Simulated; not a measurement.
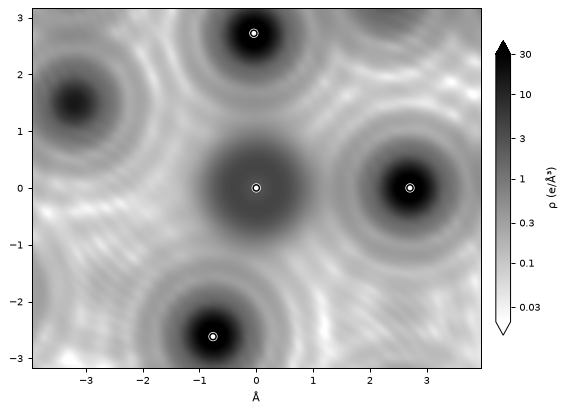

A point defect in Ge, in a 48-site supercell (relaxed): valence pseudo-density, on a plane through the defect site (centre) and two of its neighbours; periodic copies of the defect may show near the edges. Circles mark nuclei.

Host space group P4_32_12; k mesh 2×2×2, Gaussian smearing of 0.05 eV; spin-polarised. The whole host distorts in the relaxation (its database cell isn't a minimum at this level), so more than the defect changes. The defect started at one place with small seeded moments; other sites and spin states weren't tried.

The calculation used an electronic-structure code, DFT PBE, scalar-relativistic, plane waves, PAW.

### Which defect is it: interstitial H, interstitial Li or Zr on a germanium site?

Zr on a germanium site: the site holds an atom whose density differs from that of its host twins. Counted by group, the number of valence electrons is unchanged (the map also holds any semicore shells that the PAW files keep).

Run times: 3.6 min (neutral defect) and 16 s (perfect supercell), on 8 threads of Arm Neoverse V2, on a shared host.
